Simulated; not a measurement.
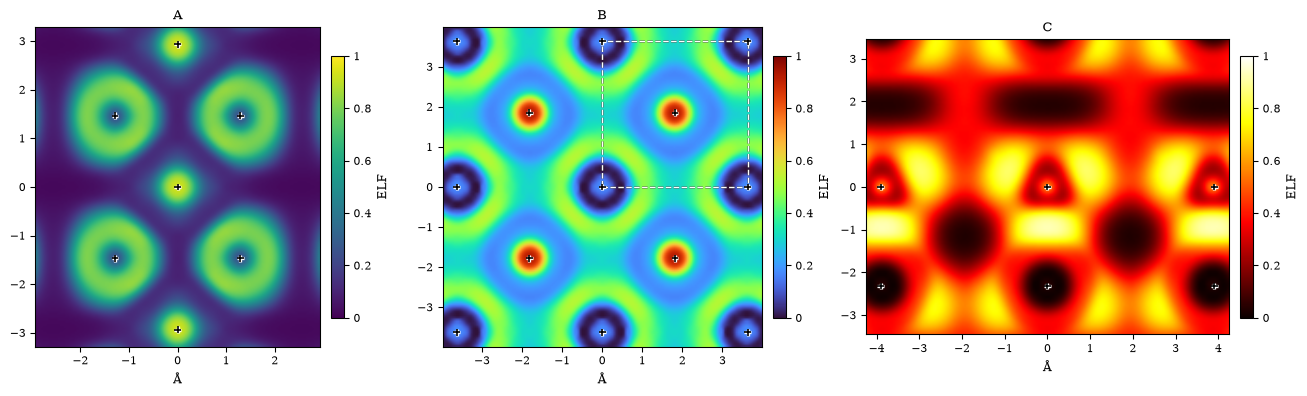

The ELF of 3 systems, each on a plane through atoms (crosses mark nuclei in the plane).

Level of theory: DFT PBEsol, scalar-relativistic, plane waves, PAW.

System 1: SiGe, the (010) plane of the conventional cell. Space group P6₃mc; a structure from a database of computed crystals, not necessarily the ambient phase; changed on purpose from its base cell (strain -0.0375 x Voigt [0, 0, 1, 0, 0, 0], atoms carried along); not relaxed (largest force 0.5 eV/Å); computed pressure about 4 GPa in this cell.

```
Si Ge
1.0
     3.90060    0.00000    0.00000
    -1.95030    3.37802    0.00000
     0.00000    0.00000    6.20177
Si Ge
2 2
Direct
  0.66667 0.33333 0.87455
  0.33333 0.66667 0.37455
  0.66667 0.33333 0.50045
  0.33333 0.66667 0.00045
```

System 2: CuO, the (11̄0) plane of the conventional cell. Space group Cccm; a cell that goes back to a database of computed crystals (as listed there, or changed since), not necessarily the ambient phase; computed pressure about −6 GPa in this cell; computed without spin polarisation.

```yaml
crystal:
  lattice:
    - [3.98194, 0.00000, 0.00000]
    - [0.00000, 4.30710, 0.00000]
    - [0.00000, 0.00000, 5.15593]
  atoms:
    - { symbol: Cu, position: [0.25000, 0.25000, 0.50000] }
    - { symbol: Cu, position: [0.75000, 0.75000, 0.50000] }
    - { symbol: Cu, position: [0.25000, 0.75000, 0.00000] }
    - { symbol: Cu, position: [0.75000, 0.25000, 0.00000] }
    - { symbol: O, position: [0.00000, 0.50000, 0.75000] }
    - { symbol: O, position: [0.50000, 0.00000, 0.75000] }
    - { symbol: O, position: [0.00000, 0.50000, 0.25000] }
    - { symbol: O, position: [0.50000, 0.00000, 0.25000] }
```

System 3: AlCu3, the (010) plane of the conventional cell. Space group P4mm; a structure from a database of computed crystals, not necessarily the ambient phase; changed on purpose from its base cell (atom 1 (Al) moved +0.037 A towards its neighbour atom 1 (Al) at 3.632 A); computed without spin polarisation.

> Match each panel to its system.

Panel A is system 2, CuO: the plane holds Cu and O. Cu–O (1.95 Å): the ELF peaks at about 0.85 in the valence shell of O, 0.6 Å from its nucleus, and is about 0.20 at the midpoint; no localised pair shows between them. Panel B is system 3, AlCu3: the plane holds Al and Cu. Al–Cu (2.54 Å): the ELF is about 0.40 at the midpoint. Panel C is system 1, SiGe: the plane holds Si and Ge. Si–Ge (2.32 Å): the ELF peaks at about 0.90 between the atoms: a covalent bond.

Cost: 3 timed runs behind this (PBEsol single point; inputs of 4 atoms) took 12 to 57 s of wall time each, on one thread of Arm Neoverse V2 or Intel Xeon Platinum 8259CL (Skylake/Cascade Lake). Launch command: `dft run input.yaml --threads 1 --pin off --max-ram 2560MiB --backend cpu --events-out ev --progress --plain --runs-dir out`. The hosts were shared with other jobs. The program was a development build.
